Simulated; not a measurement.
Structure data:

```cif
data_structure
_symmetry_space_group_name_H-M 'P 1'
_symmetry_Int_Tables_number 1
_cell_length_a 4.7899
_cell_length_b 4.7899
_cell_length_c 4.7899
_cell_angle_alpha 88.859
_cell_angle_beta 91.141
_cell_angle_gamma 88.859
_cell_volume 109.83
loop_
_atom_site_label
_atom_site_type_symbol
_atom_site_fract_x
_atom_site_fract_y
_atom_site_fract_z
_atom_site_occupancy
Ca1 Ca 0.00000 0.00000 0.00000 1
Tl1 Tl 0.99910 0.47298 0.51881 1
Tl2 Tl 0.51881 0.00090 0.52702 1
Tl3 Tl 0.52702 0.48119 0.99910 1
```

### What crystal do these data define?

Its composition is CaTl3. Strictly the space group is R3 (No. 146, within 0.01 Å). It is a distorted form of a primitive cubic structure, space group Pm-3m (No. 221) within 0.45 Å: Cu₃Au (L1₂) type. Cell content 1 Ca, 3 Tl; Z = 1.

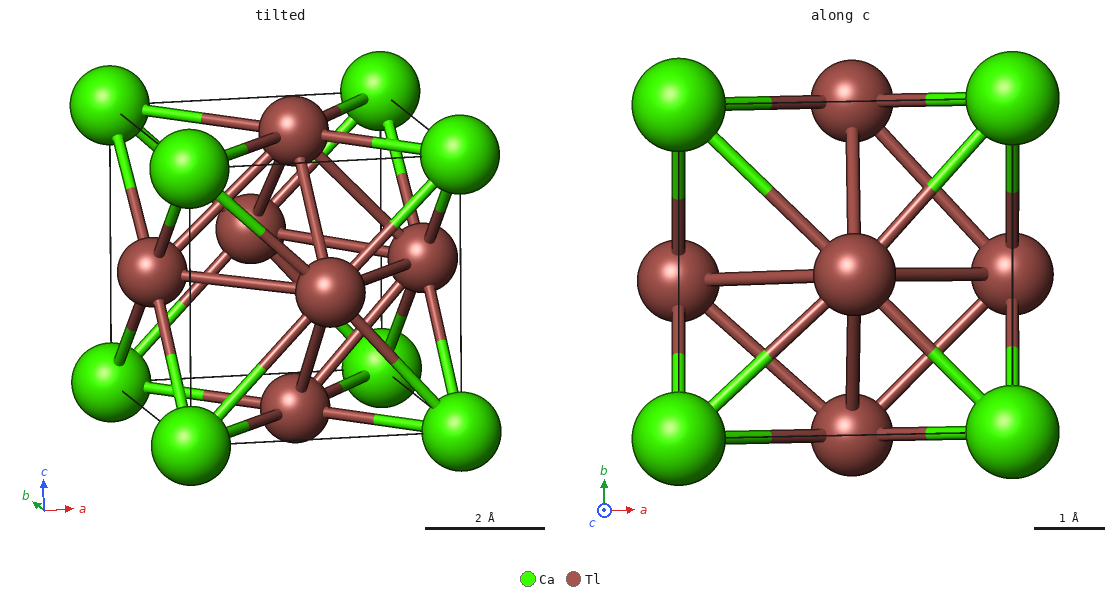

Ball-and-stick representation of a periodic structure, projected slightly off an axis and along the c axis. The parallelepiped is the unit cell.

The model was built from a structure as deposited in the Crystallography Open Database. The cell was then strained or its atoms displaced on purpose. An electronic-structure calculation with the program was run on it.

Time and hardware: the PBEsol single point behind this (4 atoms in its input) took 21 s of wall time on one thread (processor not recorded). The program was a development build.
